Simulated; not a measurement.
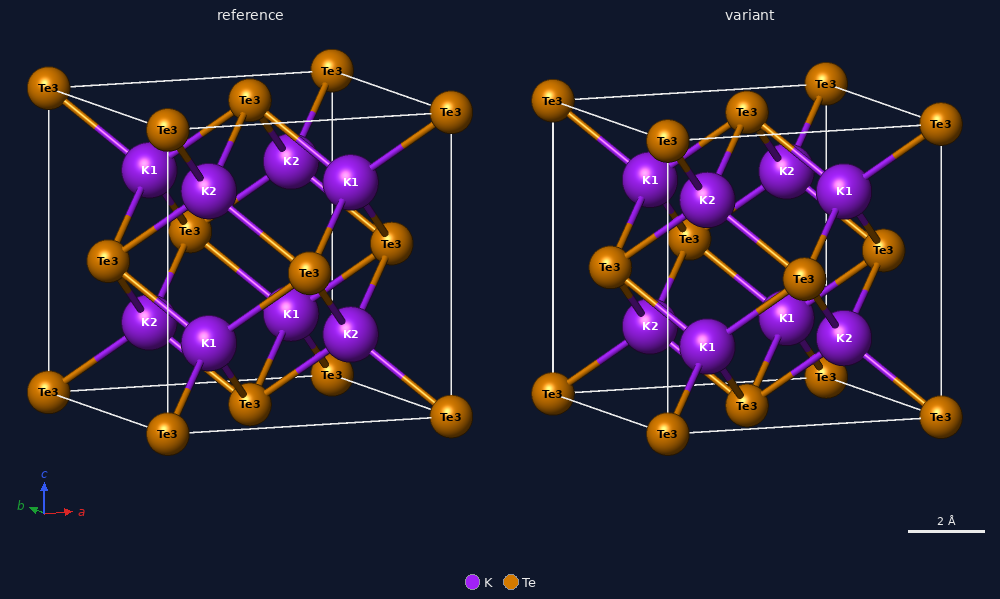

Left: a symmetric starting cell of K2Te. Right: the same structure after one change, at the same scale. The picture is a ball-and-stick view of the conventional cell (4 times the calculation's cell), seen slightly off an axis. Lengths and directions refer to the drawn axes.

Computed with DFT PBEsol, scalar-relativistic, plane waves, PAW. (plane-wave cutoff 420 eV; k-point mesh 6 × 6 × 6; occupations gaussian; smearing width 0.02 eV; no spin polarisation)

**Which change leads from the left to the right?**

All lengths are scaled by −3.6 % (volume −10.5 %), the atoms keeping their fractional coordinates. No relaxation follows. The starting cell wasn't computed here and needn't be at equilibrium, so pressure and forces aren't due to the change alone.

**How do the computed properties respond?**

Near-neighbour distances before and after: K–Te 3.530 → 3.402 Å. The space group stays Fm-3m (No. 225). The pressure is 1.5 GPa (not all of it need come from the change, since the unchanged cell can be under pressure at this level too). All forces vanish by symmetry.

Timing: the PBEsol single point behind this (3 atoms in its input) took 9.4 s on one thread (processor not recorded). Command: `dft run input.yaml --threads 1 --pin off --max-ram 1331MiB --backend cpu --events-out ev --progress --plain --runs-dir out`. The program was a development build.
